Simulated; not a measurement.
TiCd: several calculations on one system

Part 1: Vibrations

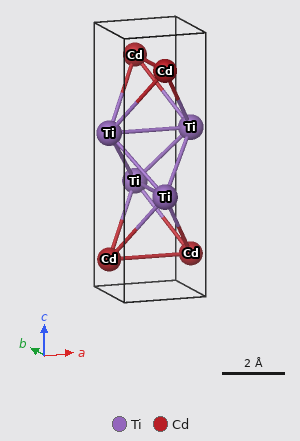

Normal modes of solid TiCd, space group P4/nmm (No. 129), at the zone centre. Style: ball-and-stick. Shown: the cell of the calculation, slightly off an axis.

Computed with an electronic-structure code, DFT LDA, scalar-relativistic, plane waves, PAW.

Input
```yaml
crystal:
  lattice:
    - [2.8285718668, 0.0, 0.0]
    - [0.0, 2.8285718668, 0.0]
    - [0.0, 0.0, 8.7544283389]
  atoms:
    - { symbol: Ti, position: [0.0, 0.5, 0.6113778688] }
    - { symbol: Ti, position: [0.5, 0.0, 0.3886221312] }
    - { symbol: Cd, position: [0.0, 0.5, 0.1328780991] }
    - { symbol: Cd, position: [0.5, 0.0, 0.8671219009] }
basis:
  ecutwfc: 420
kpoints:
  mp_grid: { grid: [14, 14, 6] }
hamiltonian:
  xc: lda
scf:
  occupations: { method: fermi_dirac, width: 0.15 }
output:
  eigenvalues: true
phonons:
  method: dfpt
  eigenvectors: true
```

Run as
```bash
dft run input.yaml --threads 1 --pin off --max-ram 3072MiB --backend cpu --events-out ev --progress --plain --runs-dir out
```

The frequencies depend somewhat on the k-mesh and the smearing.

List the optical modes.

The calculation's cell holds 4 atoms, so there are 9 optical modes, in 6 levels. The optical modes span 2E_g + E_u + 2A₁g + A₂u. No level is unstable.

```csv
level,symmetry,frequency (cm⁻¹),activity
1,E_g,67,Raman-active
2,E_u,107,infrared-active
3,A₁g,128,Raman-active
4,A₂u,161,infrared-active
5,E_g,176,Raman-active
6,A₁g,274,Raman-active
```

In this calculation the crystal has no gap, so free carriers would screen its infrared response.

The displacement patterns (one member of each degenerate set):

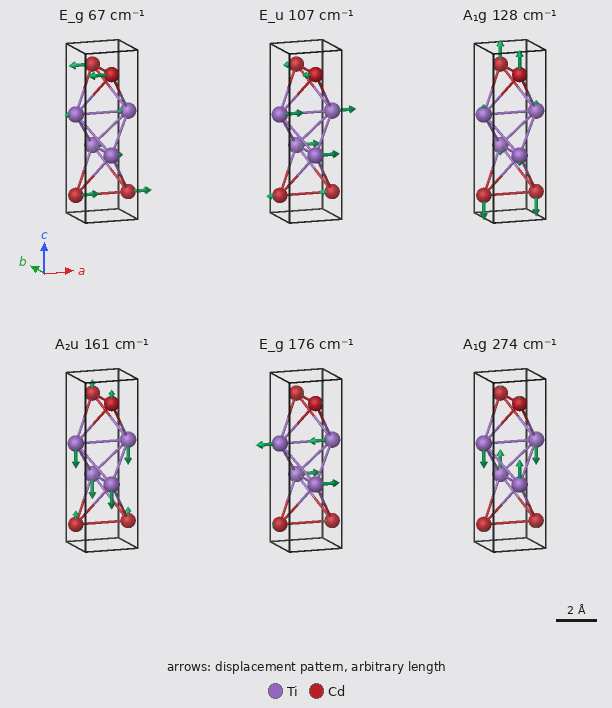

Part 2: Vibrations

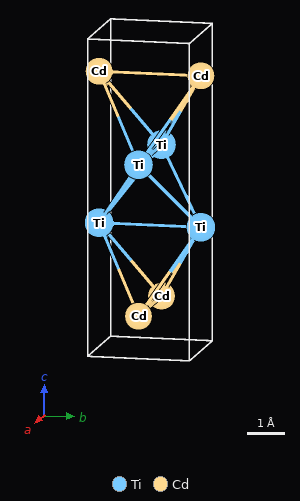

Lattice vibrations of a crystal of TiCd at 1.02 times its rest volume, space group P4/nmm (No. 129), at the zone centre. A ball-and-stick model of the cell of the calculation, seen slightly off an axis.

The calculation used DFT LDA, scalar-relativistic, plane waves, PAW.

Input
```yaml
crystal:
  lattice:
    - [2.8458552834, 0.0, 0.0]
    - [0.0, 2.8458552834, 0.0]
    - [0.0, 0.0, 8.8213849735]
  atoms:
    - { symbol: Ti, position: [0.0, 0.5, 0.6107036148] }
    - { symbol: Ti, position: [0.5, 0.0, 0.3892963852] }
    - { symbol: Cd, position: [0.0, 0.5, 0.1334817591] }
    - { symbol: Cd, position: [0.5, 0.0, 0.8665182409] }
basis:
  ecutwfc: 420
kpoints:
  mp_grid: { grid: [14, 14, 6] }
hamiltonian:
  xc: lda
scf:
  occupations: { method: fermi_dirac, width: 0.15 }
output:
  eigenvalues: true
phonons:
  method: dfpt
  eigenvectors: true
```

Launched with:
```bash
dft run input.yaml --threads 1 --pin off --max-ram 3072MiB --backend cpu --events-out ev --progress --plain --runs-dir out
```

The frequencies depend somewhat on the k-mesh and the smearing.

**Which optical modes does it have, at what frequencies, and is it stable there?**

The calculation's cell holds 4 atoms, so there are 9 optical modes, in 6 levels. The optical modes span 2E_g + E_u + 2A₁g + A₂u. No level is unstable.

```tsv
level	symmetry	frequency (cm⁻¹)	activity
1	E_g	63	Raman-active
2	E_u	103	infrared-active
3	A₁g	121	Raman-active
4	A₂u	154	infrared-active
5	E_g	172	Raman-active
6	A₁g	267	Raman-active
```

In this calculation the crystal has no gap, so free carriers would screen its infrared response.

The displacement patterns (one member of each degenerate set):

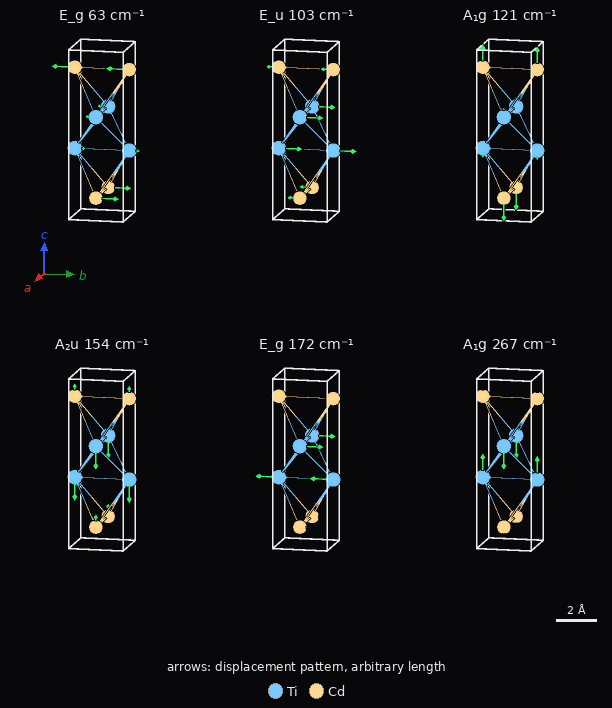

Part 3: One mode

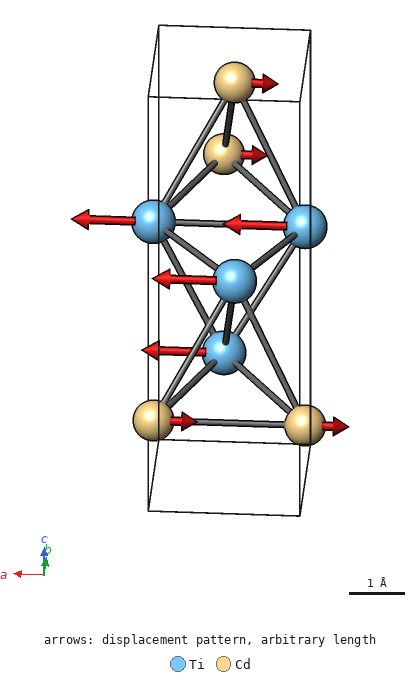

One vibrational mode of a crystal of TiCd at 0.98 times its rest volume at the zone centre. The red arrows are the displacements of the atoms (eigenvector over the root of the mass), of arbitrary overall length and sign. The picture is a ball-and-stick view of the cell of the calculation, seen from a free direction.

Computed with an electronic-structure code, DFT LDA, scalar-relativistic, plane waves, PAW. (plane-wave cutoff 420 eV; k-point mesh 14 × 14 × 6; occupations fermi dirac; smearing width 0.15 eV; no spin polarisation)

The frequencies depend somewhat on the k-mesh and the smearing.

Q: Give the symmetry, activity and frequency of this mode.

A: This is the E_u mode (doubly degenerate; one member of the set is drawn) at 3.33 THz, optical level 2 of 6, counted from below, infrared-active by symmetry. The Ti sublattice moves against the Cd sublattice, along a; the kinetic energy is shared as Ti 70 %, Cd 30 %. In this calculation the crystal has no gap, so free carriers would screen its infrared response.

Part 4: Softest mode

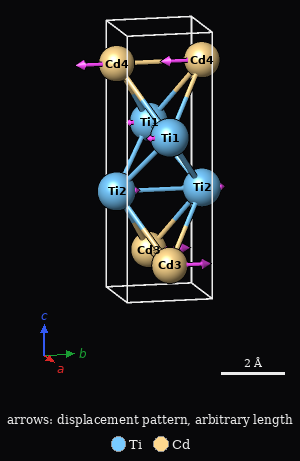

The lowest optical mode of crystalline TiCd relaxed at 2 GPa, space group P4/nmm (No. 129), at the zone centre. Displacements are drawn as pink arrows; their common scale and sign are arbitrary. The picture is a ball-and-stick view of the cell of the calculation, seen slightly off an axis.

Method: DFT LDA, scalar-relativistic, plane waves, PAW.

Input
```yaml
crystal:
  lattice:
    - [2.8129202115, 0.0, 0.0]
    - [0.0, 2.8129202115, 0.0]
    - [0.0, 0.0, 8.693351501]
  atoms:
    - { symbol: Ti, position: [0.0, 0.5, 0.6119478814] }
    - { symbol: Ti, position: [0.5, 0.0, 0.3880521186] }
    - { symbol: Cd, position: [0.0, 0.5, 0.1323899249] }
    - { symbol: Cd, position: [0.5, 0.0, 0.8676100751] }
basis:
  ecutwfc: 420
kpoints:
  mp_grid: { grid: [14, 14, 6] }
hamiltonian:
  xc: lda
scf:
  occupations: { method: fermi_dirac, width: 0.15 }
output:
  eigenvalues: true
phonons:
  method: dfpt
  eigenvectors: true
```

Command:
```bash
dft run input.yaml --threads 1 --pin off --max-ram 3072MiB --backend cpu --events-out ev --progress --plain --runs-dir out
```

The frequencies depend somewhat on the k-mesh and the smearing.

Is this crystal at a minimum with respect to the drawn distortion?

Yes: this softest mode has a real frequency, and so have all others here. That speaks for this wave vector alone: the rest of the zone isn't judged here. This is the E_g mode (doubly degenerate; one member of the set is drawn) at 70 cm⁻¹, the lowest optical level, Raman-active by symmetry. All motion is along b; atoms of one kind move against one another, with no net shift of any sublattice; the kinetic energy is shared as Cd 96 %, Ti 4 %.

Run times: 4 timed runs behind this (LDA phonon) needed 98 s to 1.7 min of wall time each, on one thread of AMD EPYC 9R45 (Zen 5). The hosts were shared, and the program was a development build.
